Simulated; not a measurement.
## Nudged elastic band, with input and output: Zr5O8 (part 2 of 2)

Zr5O8 (defect cell, 13 atoms in the cell); DFT PBE, scalar-relativistic, plane waves, PAW, no spin polarisation; cutoff 420 eV, 2×2×2 k-mesh, Gaussian smearing of 0.05 eV. The structure derives from an entry of the Crystallography Open Database. The run did not end well. It belongs to a series of runs on one base structure; here: band between the two ends.

Geometry of the input (Å; fractional positions):
```
-3.5916  -3.5916  0.0000
3.5916  -3.5916  0.0000
0.0000  0.0000  5.1790
Zr 0.4971  0.5031  -0.0042
Zr -0.0030  0.5032  0.4930
O  0.2476  0.7536  0.2526
O  0.2465  0.7524  0.7568
O  0.2477  0.2527  0.2526
O  0.2465  0.2538  0.7568
Zr -0.0028  0.0031  -0.0043
Zr 0.4970  0.0032  0.5060
O  0.7467  0.2526  0.2526
O  0.7478  0.2538  0.7568
O  0.7467  0.7537  0.2526
O  0.7478  0.7524  0.7568
Zr 0.4972  0.0031  0.0140
```

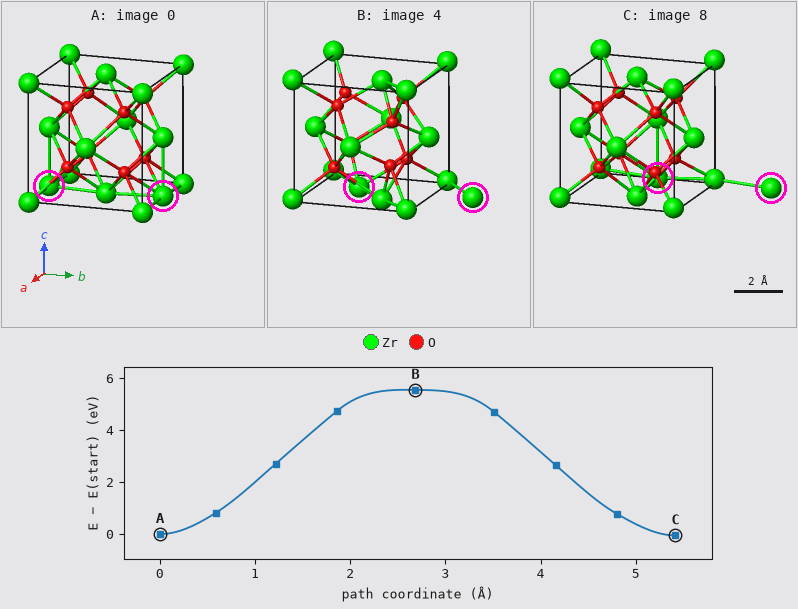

Figure 1. Images of the last band (counted from 0; ball-and-stick, simulation cell, seen slightly off an axis), with the moving atom and its periodic copies ringed, above the energy along the path; the line is a cubic interpolation that uses the forces. The highest image is number 4, 5.556 eV above the start and 5.607 eV above the end; the end lies 0.051 eV below the start. The path is 5.42 Å long, and Zr13 moves most (3.55 Å). The band had not converged after 16 iterations.

```
Step failed. What follows is not a result of the run: it is the report of the last solve that finished, which converged after 6 SCF iterations.
Free energy (F): -25471.792354 eV
Harris-Foulkes:  -25471.792354 eV  (|F-HF|=4.44e-8)
Internal energy: -25471.786509 eV  (E = F + TS)
E sigma→0 (E₀):  -25471.789431 eV
Entropy (-TS):   -0.005845 eV (-0.450 meV/atom)
Fermi energy:    18.214828 eV
--- Per-component energies (eV) ---
  E_band       = -69.221055
  E_kinetic    = 3142.895552
  E_local      = -4917.365706  (includes V_loc(G=0)·N_el)
  E_nonlocal   = 776.605349
  E_hartree    = 1679.994904
  E_xc         = -1424.365654
  E_vxc        = -1742.969558  (∫ρ·V_xc dr)
  E_paw        = -16036.639672  (= ΣΔE_a)
  E_vpaw       = -688.399855  (= ΣTr[D̂ρ^β])
  E_aug_tail   = 0.020071  (compensation charges beyond the density's cutoff)
  E_ewald      = -8692.931352
  E_smearing   = -0.005845  (= −TS)
  E_closure    = 0.000000  (closes the sum)
  Σ components = -25471.792354   (vs F -25471.792354, Δ=0.00e0)
--- Forces (eV/Å), atoms counted from 1 ---
  atom   1  Zr     0.00393343     0.72173688     0.02990276
  atom   2  Zr    -0.11455685     0.00626758     0.08225047
  atom   3  O     -0.10377701    -0.20054517     0.09305390
  atom   4  O     -0.02069331    -0.03190062    -0.21382107
  atom   5  O     -0.22586227    -0.19398011    -0.55574942
  atom   6  O     -0.22143436    -0.33477960     0.57549087
  atom   7  Zr    -0.05863745    -0.40241503    -0.07718693
  atom   8  Zr    -0.39210249    -0.02453937    -0.01553547
  atom   9  O     -0.01961019     0.14189226     0.19062956
  atom  10  O     -0.03597745    -0.03716515    -0.03310604
  atom  11  O     -0.53839577    -0.11485348    -0.68379788
  atom  12  O     -0.22063883     0.14910179     0.59939672
  atom  13  Zr     1.94775380     0.32115022     0.00836842
  max |Σ_I F_I| component: 1.04e-4 eV/Å
--- Band table (eV; the first three rows and the last of 8) ---
  k-point 0: bands = ["-33.1910", "-32.6478", "-32.4485", "-32.3626", "-31.3496", "-12.3415", "-12.2587", "-12.2267", "-11.5149", "-11.4284", "-11.3670", "-10.7451", "-10.6860", "-10.6621", "-10.6481", "-10.6004", "-10.5355", "-8.9815", "-8.8795", "-8.6272", "-3.8664", "-2.8386", "-2.6414", "-2.5245", "-1.5950", "-1.5713", "-1.5523", "-1.5206", "8.3569", "8.3938", "8.5078", "8.6387", "8.6905", "8.7178", "11.0363", "11.0959", "11.1140", "11.3573", "11.4170", "11.5638", "11.9850", "12.4406", "12.4925", "12.8287", "12.9138", "12.9713", "13.3459", "13.4155", "13.4428", "13.6333", "14.2795", "14.4109", "14.8784", "15.3491", "18.0202", "18.2997", "18.7027", "19.0883", "19.1343", "19.4562", "19.4890", "19.7196", "20.0086", "21.0388", "21.2677", "21.3224", "21.6193"]
  k-point 1: bands = ["-33.1901", "-32.5951", "-32.4621", "-32.3724", "-31.3918", "-12.2475", "-12.1529", "-11.6262", "-11.4972", "-11.4094", "-11.2175", "-10.8610", "-10.8124", "-10.7655", "-10.7334", "-10.6358", "-10.5595", "-9.8721", "-8.8747", "-8.6397", "-2.8211", "-2.6728", "-2.3868", "-2.2097", "-2.0926", "-2.0477", "-1.9459", "-1.8821", "9.2403", "9.3422", "9.4874", "9.6754", "9.7771", "9.8323", "9.9495", "10.0626", "10.3817", "10.4068", "10.8906", "10.9595", "11.2217", "11.7074", "11.8246", "12.2313", "12.7532", "13.0897", "13.3006", "13.3752", "13.4320", "13.5173", "13.6732", "14.1505", "15.5857", "16.6824", "18.3089", "18.8705", "18.9174", "19.2195", "19.3106", "19.7791", "20.7808", "20.8356", "21.0464", "21.1055", "21.2392", "21.3622", "21.6826"]
  k-point 2: bands = ["-33.1900", "-32.6009", "-32.4488", "-32.3593", "-31.4175", "-12.2372", "-12.0752", "-11.6008", "-11.5178", "-11.3869", "-11.1968", "-10.8763", "-10.7578", "-10.7273", "-10.7107", "-10.6477", "-10.6043", "-9.8604", "-8.9833", "-8.7686", "-2.8550", "-2.6389", "-2.4561", "-2.2895", "-2.0878", "-2.0030", "-1.8936", "-1.8666", "9.3151", "9.4674", "9.5033", "9.6268", "9.6728", "9.8381", "9.9993", "10.2876", "10.5369", "10.6079", "10.7036", "10.9554", "11.5125", "11.6751", "12.0453", "12.0728", "12.6993", "12.9276", "13.0854", "13.2161", "13.4124", "13.5455", "13.6058", "14.1420", "15.3363", "16.9005", "18.4498", "18.7212", "18.9232", "19.1611", "19.3598", "19.9489", "20.4524", "20.6262", "20.7350", "21.0303", "21.3540", "21.6048", "21.9682"]
  k-point 7: bands = ["-33.1896", "-32.4876", "-32.4623", "-32.3586", "-31.5469", "-11.7383", "-11.6573", "-11.5119", "-11.2743", "-11.0018", "-10.9751", "-10.9204", "-10.8267", "-10.7171", "-10.6068", "-10.5556", "-10.4687", "-10.2017", "-10.1189", "-9.9320", "-3.1281", "-2.5955", "-2.5414", "-2.5323", "-1.8729", "-1.7959", "-1.7224", "-1.5681", "9.7538", "9.9646", "10.0195", "10.1879", "10.2462", "10.3369", "10.3920", "10.4681", "10.7597", "11.1785", "11.2247", "11.4584", "11.7467", "11.8474", "11.9057", "11.9766", "12.0393", "12.1300", "12.2788", "12.4387", "12.4778", "12.5598", "12.6214", "12.7759", "17.8723", "18.3456", "18.6752", "18.7939", "18.8084", "18.8763", "19.0452", "19.1109", "19.5830", "19.6985", "20.6031", "20.7391", "21.2550", "21.6693", "22.2169"]
End of that report.
this run last wrote the band of iteration 16 to [file]
Error: NEB band did not converge after 16 iterations: max|band force component| = 3.75e0 eV/Å (threshold 3.0e-2); raise `neb.max_iterations` in a new run, which can start from the last band evaluated (`neb.initial_path`, with `crystal.atoms` and `neb.final_atoms` set to its first and last images), add images, or start from endpoints closer to local minima. Where this run's directory can be resumed (`checkpoint.write`), a resume goes on for up to `neb.max_iterations` more; to start a new run from the last band, take its images' positions from the `neb_iteration` event of iteration 16 (`data.images[].positions_ang`), in the event stream of the run that computed that iteration (not this run's, if it was resumed behind it). With `checkpoint.write`, `steps/00-neb/state/checkpoint.json` in the run directory holds the last saved band, under `neb.evaluated.images[].positions_ang` (a band under a hybrid functional on support functions is neither saved nor resumed: `neb.initial_path` says where its path is): check the last entry of `neb.iterations` there, which is earlier than 16 if that iteration was not saved or its write failed. If the band's step has no `state` directory and holds `state.next`, a write was cut short, and the file is under `state.next` instead (behind a loss of power it can be under `state.prev`)
this run wrote the band of iteration 16 to [file] as well, whether or not its events were kept: a new run's `neb.initial_path` can list its `images[].positions_ang`
a run's events are kept only if it was started with --events-out <file>, and are in that file
```

The last band as extended XYZ (Å, eV, eV/Å):
```
13
Lattice="-3.5916 -3.5916 0.0000 3.5916 -3.5916 0.0000 0.0000 0.0000 5.1790" Properties=species:S:1:pos:R:3:forces:R:3 image=0 energy=-25472.56026
Zr    0.0215   -3.5926   -0.0217   -0.0005   0.0000  -0.0040
Zr    1.8180   -1.7965    2.5535   -0.0022  -0.0012   0.0004
O     1.8172   -3.5961    1.3082    0.0010   0.0041   0.0033
O     1.8171   -3.5878    3.9193   -0.0001   0.0023  -0.0005
O     0.0181   -1.7971    1.3084    0.0038   0.0019   0.0023
O     0.0264   -1.7969    3.9195    0.0028  -0.0004  -0.0016
Zr    0.0214   -0.0011   -0.0225    0.0007  -0.0003  -0.0017
Zr   -1.7737   -1.7966    2.6205   -0.0001   0.0001   0.0030
O    -1.7745   -3.5892    1.3081   -0.0004  -0.0045   0.0029
O    -1.7742   -3.5975    3.9193   -0.0009  -0.0014   0.0005
O     0.0252   -5.3886    1.3082   -0.0048   0.0002   0.0033
O     0.0164   -5.3884    3.9195   -0.0007  -0.0008  -0.0004
Zr   -1.7746   -1.7970    0.0727    0.0013  -0.0001  -0.0077
13
Lattice="-3.5916 -3.5916 0.0000 3.5916 -3.5916 0.0000 0.0000 0.0000 5.1790" Properties=species:S:1:pos:R:3:forces:R:3 image=1 energy=-25471.74671
Zr    0.0747   -3.8544   -0.0325    0.0170   0.7803   0.0709
Zr    1.7114   -1.7781    2.5904    0.4010  -0.0181  -0.0182
O     1.8321   -3.6089    1.2816    0.0659   0.1398   0.1698
O     1.8090   -3.6413    3.9166    0.0178  -0.0233  -0.0612
O     0.0797   -1.7510    1.4125    0.2448  -0.1348  -0.5677
O     0.1163   -1.7012    3.8830    0.2285  -0.4201   0.6558
Zr    0.0701    0.1757    0.0066    0.0667  -0.4491  -0.1048
Zr   -1.8273   -1.7805    2.6334    0.1582   0.0003   0.1046
O    -1.7310   -3.5629    1.3029    0.0883  -0.2167   0.1033
O    -1.6984   -3.5445    3.9132    0.0584  -0.0363  -0.2122
O    -0.0398   -5.3861    1.4073    0.5023  -0.1194  -0.6691
O    -0.1071   -5.4577    3.7536    0.2229   0.1426   0.6047
Zr   -1.4326   -1.8352    0.0510   -2.0719   0.3547  -0.0757
13
Lattice="-3.5916 -3.5916 0.0000 3.5916 -3.5916 0.0000 0.0000 0.0000 5.1790" Properties=species:S:1:pos:R:3:forces:R:3 image=3 energy=-25467.81023
Zr    0.1336   -4.3856   -0.0433    2.1827   0.7830  -0.0583
Zr    1.7544   -1.8200    2.6085    0.2302  -0.1052   0.1100
O     1.7623   -3.5581    1.2377   -0.0906   0.0445  -0.0710
O     1.6000   -3.5035    3.9216   -1.0848   1.2307  -0.6654
O     0.0432   -1.6204    1.6201    0.3625   0.4619   0.0302
O     0.0840   -1.1471    3.7253    0.3698  -0.5584  -0.5589
Zr    0.0663    0.2835    0.0531    0.7715  -0.5853   1.3595
Zr   -1.8031   -1.7391    2.6517   -0.3544   0.8874  -0.0182
O    -1.7306   -3.5265    1.2647    0.4002  -0.7426   0.3547
O    -1.5611   -3.5129    3.9204    0.9598  -1.3419  -1.5044
O    -0.0393   -5.3825    1.5783   -0.4721  -0.7357  -0.2274
O    -0.0417   -5.6253    3.6169   -0.3582  -1.0559   1.1839
Zr   -0.6652   -2.1902   -0.0221   -2.9167   1.7177   0.0654
13
Lattice="-3.5916 -3.5916 0.0000 3.5916 -3.5916 0.0000 0.0000 0.0000 5.1790" Properties=species:S:1:pos:R:3:forces:R:3 image=4 energy=-25467.00397
Zr   -0.0031   -4.6187   -0.0583   -0.0249   2.8564  -0.2764
Zr    1.7622   -1.7844    2.6087    0.3658   0.5554   0.1577
O     1.6826   -3.4722    1.2608   -1.2487   0.2199  -0.1918
O     1.5124   -3.4493    3.9221   -1.7001   0.0541  -0.2713
O    -0.0126   -1.4428    1.6195    0.0337   0.1579   0.1422
O     0.0117   -0.9733    3.7433   -0.0247  -2.6665  -3.7451
Zr   -0.0022    0.1614    0.0866   -0.0155   0.6133   3.1753
Zr   -1.7666   -1.7835    2.6367   -0.3737   0.5832   0.1452
O    -1.6880   -3.4770    1.2625    1.2268   0.1848  -0.1667
O    -1.5135   -3.4419    3.9247    1.7071   0.0137  -0.2731
O     0.0069   -5.4148    1.6100    0.0193  -0.9185   0.0144
O    -0.0119   -5.6732    3.5777    0.0001  -2.1318   1.0072
Zr   -0.0019   -2.3589   -0.0546    0.0347   0.4781   0.2823
13
Lattice="-3.5916 -3.5916 0.0000 3.5916 -3.5916 0.0000 0.0000 0.0000 5.1790" Properties=species:S:1:pos:R:3:forces:R:3 image=5 energy=-25467.84032
Zr   -0.1420   -4.3842   -0.0383   -2.1571   0.7022  -0.0423
Zr    1.7984   -1.7404    2.6381    0.3108   0.8876   0.0296
O     1.7255   -3.5199    1.2679   -0.4094  -0.7073   0.3905
O     1.5588   -3.5189    3.9213   -0.9365  -1.3572  -1.4521
O    -0.0671   -1.6192    1.6126   -0.2953   0.4596  -0.0318
O    -0.0646   -1.1457    3.7180   -0.3971  -0.5224  -0.6007
Zr   -0.0713    0.2811    0.0537   -0.7759  -0.5615   1.3721
Zr   -1.7576   -1.8188    2.6320   -0.2269  -0.0836   0.0626
O    -1.7661   -3.5659    1.2421    0.0579  -0.0217  -0.0542
O    -1.6025   -3.4965    3.9249    1.0895   1.2695  -0.6038
O     0.0500   -5.3860    1.5769    0.4527  -0.7844  -0.2233
O     0.0239   -5.6228    3.6166    0.3586  -1.0217   1.1580
Zr    0.6632   -2.1920   -0.0195    2.9286   1.7411  -0.0046
13
Lattice="-3.5916 -3.5916 0.0000 3.5916 -3.5916 0.0000 0.0000 0.0000 5.1790" Properties=species:S:1:pos:R:3:forces:R:3 image=7 energy=-25471.79235
Zr   -0.0773   -3.8440   -0.0186    0.0039   0.7217   0.0299
Zr    1.8200   -1.7807    2.6285   -0.1146   0.0063   0.0823
O     1.7249   -3.5553    1.3100   -0.1038  -0.2005   0.0931
O     1.6970   -3.5536    3.9192   -0.0207  -0.0319  -0.2138
O    -0.0922   -1.7420    1.3974   -0.2259  -0.1940  -0.5557
O    -0.1128   -1.7176    3.8818   -0.2214  -0.3348   0.5755
Zr   -0.0718    0.1674    0.0166   -0.0586  -0.4024  -0.0772
Zr   -1.7164   -1.7766    2.6023   -0.3921  -0.0245  -0.0155
O    -1.8345   -3.6163    1.2832   -0.0196   0.1419   0.1906
O    -1.8172   -3.6352    3.9170   -0.0360  -0.0372  -0.0331
O     0.0493   -5.3893    1.4132   -0.5384  -0.1149  -0.6838
O     0.0853   -5.4539    3.7652   -0.2206   0.1491   0.5994
Zr    1.4402   -1.8341    0.0438    1.9478   0.3211   0.0084
13
Lattice="-3.5916 -3.5916 0.0000 3.5916 -3.5916 0.0000 0.0000 0.0000 5.1790" Properties=species:S:1:pos:R:3:forces:R:3 image=8 energy=-25472.61112
Zr   -0.0252   -3.5930   -0.1496   -0.0028  -0.0048   0.0140
Zr    1.7707   -1.7973    2.6098    0.0014   0.0008   0.0045
O     1.7302   -3.5942    1.3019    0.0035   0.0141  -0.0083
O     1.8102   -3.5919    3.9191    0.0135  -0.0281  -0.0064
O    -0.0258   -1.8373    1.3021    0.0089  -0.0007  -0.0054
O    -0.0243   -1.7578    3.9194   -0.0287   0.0145  -0.0097
Zr   -0.0255   -0.0017    0.1908    0.0000   0.0043   0.0117
Zr   -1.8210   -1.7973    2.6105   -0.0013  -0.0010   0.0009
O    -1.7811   -3.5921    1.3017    0.0003  -0.0122  -0.0057
O    -1.8608   -3.5943    3.9190   -0.0117   0.0269  -0.0061
O    -0.0246   -5.3489    1.3019   -0.0125  -0.0021  -0.0047
O    -0.0260   -5.4286    3.9194    0.0247  -0.0112  -0.0075
Zr    1.7705   -1.7972    0.0203    0.0047  -0.0006   0.0227
```

What the run reported:

```json
{"quantity": "outcome", "value": "not converged"}
{"quantity": "highest image above the start (band not converged)", "value": "5.556 eV"}
{"quantity": "highest image above the end", "value": "5.607 eV"}
{"quantity": "hardware", "value": "1 thread of Arm Neoverse V2, 24 GiB of memory available, shared host"}
{"quantity": "wall time", "value": "7.9 min"}
{"quantity": "peak memory", "value": "0.63 GiB"}
```

Diagnosis:

The run did not converge: “NEB band did not converge after 16 iterations: max|band force component| = 3.75e0 eV/Å (threshold 3.0e-2); raise `neb.max_iterations` in a new run, which can start from the last band evaluated (`neb.initial_path`, with `crystal.atoms` and `neb.final_atoms` set to its first and last images), add images, or start from endpoints closer to local minima …” Its last values aren't those of a finished run.
